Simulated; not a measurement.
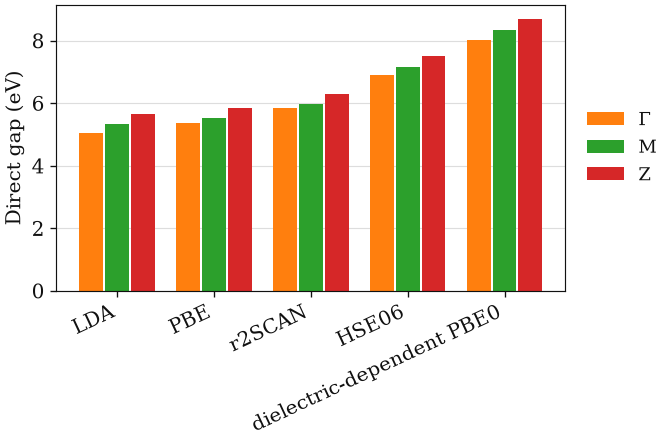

Direct gap at each named k point, by several methods on one cell of YOF, space group P4/nmm, 6 atoms in the cell, relaxed with r2SCAN; a = 3.833 Å, c = 5.450 Å (tetragonal axes). All runs are without spin-orbit coupling and carry no moments. The names follow the standardised cell of this lattice; in reduced coordinates of the cell that was run, M is (0.5, 0.5, 0) and Z is (0, 0, 0.5). The smallest gap is indirect or lies off these points.

Does dielectric-dependent PBE0 open these direct gaps by one amount over PBE?

The shifts are +2.66 eV at Γ, +2.81 eV at M and +2.87 eV at Z, and at points that aren't plotted +2.93 eV (X), +3.11 eV (R) and +2.84 eV (A): over the named points that both runs hold, a spread of 0.45 eV on a mean of 2.87 eV, so one shift describes them only roughly.

How do the methods rank at Γ?

From low to high: LDA 5.06, PBE 5.36, r2SCAN 5.84, HSE06 6.89, dielectric-dependent PBE0 8.02 eV.

| method | program | Γ (eV) | M (eV) | Z (eV) |
| --- | --- | --- | --- | --- |
| LDA | unnamed code | 5.06 | 5.35 | 5.66 |
| PBE | unnamed code | 5.36 | 5.53 | 5.84 |
| r2SCAN | unnamed code | 5.84 | 5.97 | 6.31 |
| HSE06 | unnamed code | 6.89 | 7.15 | 7.51 |
| dielectric-dependent PBE0 | unnamed code | 8.02 | 8.34 | 8.71 |

Settings. LDA: built-in PAW set, 6×6×6 k mesh, 420 eV cutoff, fixed occupations. PBE: built-in PAW set, 6×6×6 k mesh, 420 eV cutoff, Fermi-Dirac smearing of 0.02 eV. r2SCAN: built-in PAW set, 6×6×6 k mesh, 500 eV cutoff, fixed occupations. HSE06: built-in PAW set, 4×4×4 k mesh, 420 eV cutoff, fixed occupations. dielectric-dependent PBE0: built-in PAW set, 4×4×4 k mesh, 420 eV cutoff, fixed occupations.

These are five of the 7 methods that were run on this cell. The cell comes from a database of computed structures, and whether it is the stable form of this composition wasn't checked. LDA, r2SCAN, HSE06 and dielectric-dependent PBE0: the PAW data sets were made with another functional. LDA, GGA and most meta-GGA functionals understate gaps. HSE06 and dielectric-dependent PBE0: the k mesh is thin for exact exchange. Over all k points computed the smallest gap is 4.80 eV in LDA, 5.11 eV in PBE, 5.59 eV in r2SCAN, 6.64 eV in HSE06 and 7.77 eV in dielectric-dependent PBE0, from the valence top at (0.245, 0.245, −0.5) in reduced coordinates to the conduction bottom at Γ. The names follow the standardised cell of this lattice; in reduced coordinates of the cell that was run, X is (0, 0.5, 0), R is (0, 0.5, 0.5) and A is (0.5, 0.5, 0.5).

Timing: 5 timed runs behind this (inputs of 6 atoms) took 1.6 to 56 s of wall time each (median 3.5 s), on 4 threads of Arm Neoverse V1 or Arm Neoverse V2. Of these: PBE single point, 1.6 s; LDA single point, 2.1 s; r2SCAN single point, 3.5 s; HSE06 single point, 34 s. Launch command of the longest: `dft run input.yaml --threads 4 --pin off --max-ram 5529MiB --backend cpu --events-out ev --progress --plain --runs-dir out`. This isn't a like-for-like benchmark. The hosts were shared, so the times are rough. The program was a development build.
